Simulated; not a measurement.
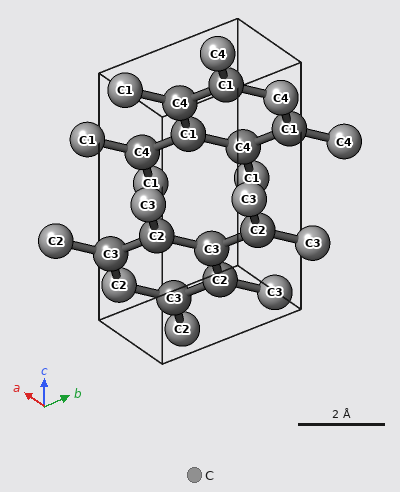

The input geometry of run A (ball-and-stick view of the cell 2 times as large as that of the calculation, set on its symmetry axes, seen at an oblique angle; neighbours outside the cell are drawn fainter; atoms are numbered from 1 in the order of the input).

# Two runs on C

System: C (4 atoms in the cell).
Method of run A: DFT PBE+D3(BJ), scalar-relativistic, plane waves, PAW, no spin polarisation.

The structure derives from a Materials Project entry. Text and figures count atoms from 1; the logs count them from 0 in places.

### The input, run A
```yaml
crystal:
  lattice:
    - [1.2327689981, -2.0381095414, 0.0]
    - [1.2327689981, 2.0381095414, 0.0]
    - [0.0, 0.0, 6.7989836842]
  atoms:
    - { symbol: C, position: [0.0833101797, 0.9166898203, 0.75] }
    - { symbol: C, position: [0.5833101797, 0.4166898203, 0.25] }
    - { symbol: C, position: [0.9166898203, 0.0833101797, 0.25] }
    - { symbol: C, position: [0.4166898203, 0.5833101797, 0.75] }
basis:
  ecutwfc: 420
kpoints:
  mp_grid: { grid: [22, 22, 8] }
hamiltonian:
  xc: pbe
  dispersion: d3bj
scf:
  occupations: { method: gaussian, width: 0.15 }
output:
  forces: true
  stress: true
  eigenvalues: true
```

Command:
```bash
dft run input.yaml --threads 1 --pin off --max-ram 2560MiB --backend cpu --events-out ev --progress --plain --runs-dir out
```

Hardware: 1 thread of AMD EPYC (Zen 5), 32 GiB of memory available, shared host.

### Output, shortened to warnings, some set-up lines, iterations and results (run A)
```
Basis set: ecut = 420 eV, 633 PW (Γ), exchange–correlation on 32×32×96 points (8 copies of the dense FFT grid, shifted against one another)
Symmetry: 16 space group operations
k-points: 665 of 3872
Initial density: superposition of atomic densities (neutral atoms: chi_scale 0, normalization atom), corrected by the library's trained network
[...]
SCF iter   1: F=—  HF=-1004.056268 eV  |F-HF|=—  |Δ(HF+E_count)|=         —  Δρ=2.20e-3  dr2=9.49e-4  ethr=1.77e-3  ⟨swp⟩=5.4  Hψ=43935  notcnv=0
SCF iter   2: F=—  HF=-1004.057217 eV  |F-HF|=—  |Δ(HF+E_count)|=   9.49e-4  Δρ=1.27e-3  dr2=4.27e-4  ethr=5.93e-6  ⟨swp⟩=2.4  Hψ=18028  notcnv=0
SCF iter   3: F=—  HF=-1004.057494 eV  |F-HF|=—  |Δ(HF+E_count)|=   2.77e-4  Δρ=2.21e-4  dr2=6.56e-6  ethr=2.67e-6  ⟨swp⟩=2.1  Hψ=13181  notcnv=0
SCF iter   4: F=—  HF=-1004.057521 eV  |F-HF|=—  |Δ(HF+E_count)|=   2.62e-5  Δρ=3.40e-5  dr2=3.20e-7  ethr=4.10e-8  ⟨swp⟩=2.4  Hψ=12928  notcnv=0
SCF iter   5: F=-1004.057521 eV  HF=-1004.057521 eV  |F-HF|=9.59e-9  |Δ(HF+E_count)|=   3.34e-7  Δρ=4.51e-6  dr2=5.94e-9  ethr=2.00e-9  ⟨swp⟩=2.7  Hψ=12945  notcnv=0
SCF iter   6: F=-1004.057521 eV  HF=-1004.057521 eV  |F-HF|=1.36e-10  |Δ(HF+E_count)|=   1.04e-8  Δρ=8.17e-7  dr2=1.09e-10  ethr=3.71e-11  ⟨swp⟩=1.9  Hψ=26340  notcnv=0
SCF 1 converged in 6 iterations: F = -1004.057521 eV  dr2 = 1.09e-10
SCF converged after 6 iterations
Free energy (F): -1004.057521 eV
Harris-Foulkes:  -1004.057521 eV  (|F-HF|=1.36e-10)
Internal energy: -1004.057083 eV  (E = F + TS)
E sigma→0 (E₀):  -1004.057302 eV
Entropy (-TS):   -0.000438 eV (-0.109 meV/atom)
Fermi energy:    7.542617 eV
--- Per-component energies (eV) ---
  E_band       = -32.376288
  E_kinetic    = 372.288918
  E_local      = -646.163418  (includes V_loc(G=0)·N_el)
  E_nonlocal   = 111.434654
  E_hartree    = 199.506875
  E_xc         = -194.283055
  E_vxc        = -240.689189  (∫ρ·V_xc dr)
  E_paw        = -398.233916  (= ΣΔE_a)
  E_vpaw       = -28.260883  (= ΣTr[D̂ρ^β])
  E_aug_tail   = 0.000039  (compensation charges beyond the density's cutoff)
  E_ewald      = -448.000146
  E_disp       = -0.607035  (pairwise vdW)
  E_smearing   = -0.000438  (= −TS)
  E_closure    = 0.000000  (closes the sum)
  Σ components = -1004.057521   (vs F -1004.057521, Δ=0.00e0)
--- Forces (eV/Å), atoms counted from 1 ---
  atom   1  C      0.00000000     0.89211715     0.00000000
  atom   2  C      0.00000000     0.89211715     0.00000000
  atom   3  C     -0.00000000    -0.89211715    -0.00000000
  atom   4  C     -0.00000000    -0.89211715    -0.00000000
  max |Σ_I F_I| component: 3.33e-16 eV/Å
--- Stress (GPa, compression-positive) ---
       10.490620      -0.000000      -0.000000
       -0.000000      58.388621      -0.000000
       -0.000000      -0.000000      -0.175608
  P = ⅓ Tr σ = 22.9012 GPa (229.012 kbar)
```

The input of run B differs as follows (lines with − go, lines with + come):
```diff
+  max_iter: 50
+magnetization:
+  spin_polarized: true
+  initial_magnetization: 1
```

How does run B compare with run A?

The energy is the same within 0.01 meV per atom. With spin allowed, the absolute moment of the cell comes to 0.00 μB. The SCF takes 12 iterations against 6. On the same kind of shared host run B took about 2.5 times as long. The two runs start from different initial densities, which also moves the count.

### Output, shortened to warnings, some set-up lines, iterations and results (run B)
```
WARN: the starting moments were not kept: the SCF closed with an absolute magnetisation of 1.2e-6 μB, where they sum to 1 μB in size (4 sites). That is at most 0.1 of that sum. Measured as dr2_m measures the in/out step, that magnetisation stands 2.8e-13 eV from none, at or under the dr2_threshold of 1.0e-7 eV: it is no larger than a step whose dr2_m would equal this threshold. The system may …
Basis set: ecut = 420 eV, 633 PW (Γ), exchange–correlation on 32×32×96 points (8 copies of the dense FFT grid, shifted against one another)
Symmetry: 16 space group operations
k-points: 665 of 3872
Initial density: superposition of atomic densities (chi_scale 0.1, normalization cell)
[...]
SCF iter   1: F=—  HF=-1004.969156 eV  |F-HF|=—  |Δ(HF+E_count)|=         —  Δρ=8.05e-2 (↑6.79e-2 ↓8.05e-2)  dr2=6.33e0  dr2_m=9.10e-2  M=1.000 μB ∫|m|=1.002 μB  β_m=1.00  …
SCF iter   2: F=—  HF=-1005.486222 eV  |F-HF|=—  |Δ(HF+E_count)|=         —  Δρ=6.18e-2 (↑5.50e-2 ↓6.18e-2)  dr2=3.79e0  dr2_m=1.65e-1  M=0.018 μB ∫|m|=0.094 μB  β_m=0.30  …
SCF iter   3: F=—  HF=-1004.426625 eV  |F-HF|=—  |Δ(HF+E_count)|=    1.06e0  Δρ=3.74e-2 (↑3.48e-2 ↓3.74e-2)  dr2=1.22e0  dr2_m=8.69e-2  M=0.008 μB ∫|m|=0.070 μB  β_m=0.30  …
SCF iter   4: F=—  HF=-1004.005014 eV  |F-HF|=—  |Δ(HF+E_count)|=   4.22e-1  Δρ=1.57e-2 (↑1.57e-2 ↓1.08e-2)  dr2=1.70e-2  dr2_m=4.39e-2  M=0.006 μB ∫|m|=0.053 μB  β_m=0.30  …
SCF iter   5: F=—  HF=-1004.030482 eV  |F-HF|=—  |Δ(HF+E_count)|=   2.55e-2  Δρ=9.87e-3 (↑9.87e-3 ↓7.90e-3)  dr2=3.24e-3  dr2_m=2.25e-2  M=0.004 μB ∫|m|=0.040 μB  β_m=0.30  …
SCF iter   6: F=—  HF=-1004.044015 eV  |F-HF|=—  |Δ(HF+E_count)|=   1.35e-2  Δρ=6.11e-3 (↑6.06e-3 ↓6.11e-3)  dr2=1.74e-5  dr2_m=1.16e-2  M=0.004 μB ∫|m|=0.030 μB  β_m=0.30  …
SCF iter   7: F=—  HF=-1004.050364 eV  |F-HF|=—  |Δ(HF+E_count)|=   6.35e-3  Δρ=4.44e-3 (↑4.38e-3 ↓4.44e-3)  dr2=7.41e-6  dr2_m=6.09e-3  M=0.003 μB ∫|m|=0.022 μB  β_m=0.30  …
SCF iter   8: F=—  HF=-1004.053715 eV  |F-HF|=—  |Δ(HF+E_count)|=   3.35e-3  Δρ=3.22e-3 (↑3.18e-3 ↓3.22e-3)  dr2=3.90e-6  dr2_m=3.21e-3  M=0.002 μB ∫|m|=0.017 μB  β_m=0.65  …
SCF iter   9: F=—  HF=-1004.057531 eV  |F-HF|=—  |Δ(HF+E_count)|=   3.82e-3  Δρ=1.27e-4 (↑1.27e-4 ↓1.23e-4)  dr2=1.17e-8  dr2_m=4.87e-6  M=0.000 μB ∫|m|=0.001 μB  β_m=0.82  …
SCF iter  10: F=—  HF=-1004.057521 eV  |F-HF|=—  |Δ(HF+E_count)|=   1.01e-5  Δρ=2.57e-5 (↑2.57e-5 ↓2.54e-5)  dr2=2.36e-10  dr2_m=2.05e-7  M=0.000 μB ∫|m|=0.000 μB  β_m=0.91  …
SCF iter  11: F=—  HF=-1004.057521 eV  |F-HF|=—  |Δ(HF+E_count)|=   3.65e-7  Δρ=1.43e-6 (↑1.43e-6 ↓1.17e-6)  dr2=5.61e-11  dr2_m=5.18e-10  M=0.000 μB ∫|m|=0.000 μB  β_m=0.96  …
SCF iter  12: F=-1004.057521 eV  HF=-1004.057521 eV  |F-HF|=1.73e-11  |Δ(HF+E_count)|=  8.87e-10  Δρ=2.28e-7 (↑1.15e-7 ↓2.28e-7)  dr2=3.11e-11  dr2_m=2.64e-12  M=0.000 μB …
SCF 1 converged in 12 iterations: F = -1004.057521 eV  dr2 = 3.11e-11
WARN: the starting moments were not kept: the SCF closed with an absolute magnetisation of 1.2e-6 μB, where they sum to 1 μB in size (4 sites). That is at most 0.1 of that sum. Measured as dr2_m measures the in/out step, that magnetisation stands 2.8e-13 eV from none, at or under the dr2_threshold …
SCF converged after 12 iterations
Magnetization: 0.0000 μB (8.0000 up, 8.0000 down)
Absolute magnetization: 0.0000 μB (∫|ρ↑−ρ↓|, with the PAW one-centre terms)
Spin contamination: 0.0000 ħ² per cell (⟨S²⟩ above its minimum at these occupations)
Per-site moments (μB) at R_I (Å): [(9.359199746418268e-8, 0.5605579867926743), (9.35919974641827e-8, 0.5605579867926743), (9.35919974682882e-8, 0.5605579867926743), (9.35919974682882e-8, 0.5605579867926743)]
Free energy (F): -1004.057521 eV
Harris-Foulkes:  -1004.057521 eV  (|F-HF|=1.73e-11)
Internal energy: -1004.057083 eV  (E = F + TS)
E sigma→0 (E₀):  -1004.057302 eV
Entropy (-TS):   -0.000438 eV (-0.109 meV/atom)
Fermi energy:    7.542619 eV
--- Per-component energies (eV) ---
  E_band       = -32.376233
  E_kinetic    = 372.288922
  E_local      = -646.163436  (includes V_loc(G=0)·N_el)
  E_nonlocal   = 111.434662
  E_hartree    = 199.506884
  E_xc         = -194.283056
  E_vxc        = -240.689191  (∫ρ·V_xc dr)
[...]
```

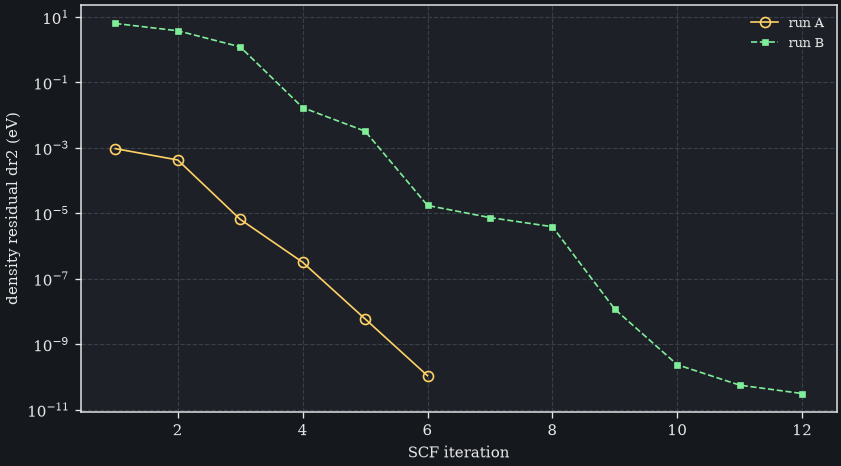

Convergence of the two runs: density residual dr2 against the SCF iteration. Run A takes 6 iterations in all, and run B takes 12.

### The two runs side by side

```csv
quantity,run A,run B
outcome,converged,converged
free energy per atom (eV),−251.0144,−251.0144
gap on the mesh (eV),0.00,0.00
pressure (GPa),22.90,22.90
largest force (eV/Å),0.892,0.892
SCF iterations,6,12
irreducible k-points,665,665
plane waves at Γ,633,633
net moment of the cell (μB),–,0.00
absolute moment of the cell (μB),–,0.00
wall time (shared host),7.8 s,19 s
```

For run B: The input was spoiled on purpose: a spin that needn't suit the system (`magnetization`). It hardly changed the energy here: the run converged to that of the sound run within 1 meV per atom. Warnings: starting moments were lost or changed.
